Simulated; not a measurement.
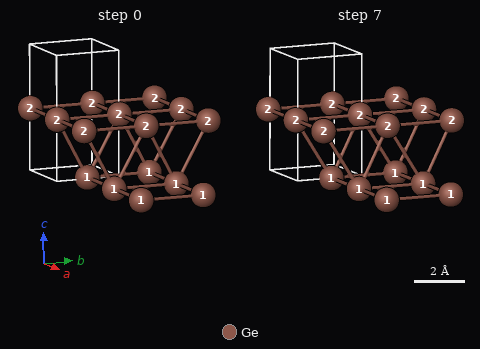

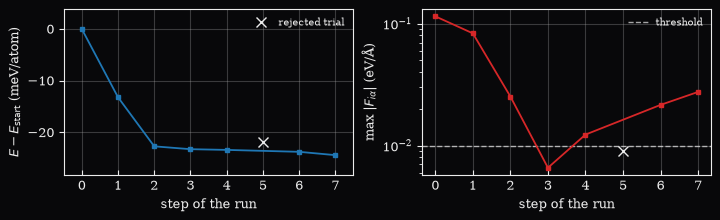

First and last geometry of a relaxation of crystalline Ge (set up in P-1), with the history of the run. A ball-and-stick model of the cell of the calculation, repeated 3 × 2 × 1 with one cell outlined, seen slightly off an axis.

Case: all atoms moved at random, sigma 0.1 Å for each component, cell strained at random, sigma 0.01; relaxed back.

Method: DFT r2SCAN, scalar-relativistic, plane waves, PAW. Settings: plane-wave cutoff 500 eV; k-point mesh 12 × 12 × 8; occupations gaussian; smearing width 0.15 eV; no spin polarisation; cell and atoms relaxed; force threshold 0.01 eV/Å; at most 80 steps.

What do the curves and the structures tell?

The run was cut off at its time limit before the relaxation converged, so the last structure is only a point on the way. After 6 accepted moves (7 points after the start) the energy has fallen by 24.4 meV per atom. Largest force component: 0.11 eV/Å at the start, 0.028 eV/Å at the end. The pressure goes from −1.11 to 0.29 GPa. The line search rejected the trial step at point 5 of the run, counted from 0. The largest moves relative to the cell, 0.11 Å, are those of Ge1 and Ge2. Ge1 goes along [3 3 −1]. The drawn cell changes as follows: a 2.670 → 2.638 Å (−1.2 %), b 2.782 → 2.846 Å (+2.3 %), c 5.157 → 4.980 Å (−3.4 %), α 90.4° → 90.0°, β 90.4° → 90.0°, γ 92.0° → 89.9°; the volume changes by −2.3 %. Near-neighbour distances that change, for instance: Ge1–Ge2 3.013 → 2.795 Å, Ge1–Ge2 (another image) 2.867 → 2.946 Å, Ge1–Ge1 2.782 → 2.846 Å, Ge1–Ge2 (another image) 3.003 → 2.949 Å. Bond angles that change, for instance: Ge1–Ge2–Ge2 93.0° → 89.9°, Ge1–Ge2–Ge2 87.0° → 90.1°, Ge1–Ge2–Ge2 119.5° → 122.4°. The space group (tolerance 0.01 Å) goes from P-1 (No. 2) to Pmma (No. 51). Cost: 14 min on 1 thread of Intel(R) Xeon(R) Processor @ 2.50GHz (Skylake/Cascade Lake), with other jobs on the host, peak memory 0.78 GiB.

| step | E − E(0), meV/atom | largest force component, eV/Å | pressure, GPa | volume, Å³/atom | note |
| --- | --- | --- | --- | --- | --- |
| 0 | 0.00 | 0.1148 | -1.11 | 19.143 |  |
| 1 | -13.22 | 0.0832 | 1.09 | 18.473 |  |
| 2 | -22.71 | 0.0252 | -0.30 | 18.796 |  |
| 3 | -23.26 | 0.0066 | -0.04 | 18.724 |  |
| 4 | -23.40 | 0.0123 | 0.04 | 18.710 |  |
| 5 | -21.83 | 0.0090 | 1.03 | 18.613 | rejected |
| 6 | -23.77 | 0.0216 | 0.07 | 18.716 |  |
| 7 | -24.41 | 0.0276 | 0.29 | 18.695 |  |
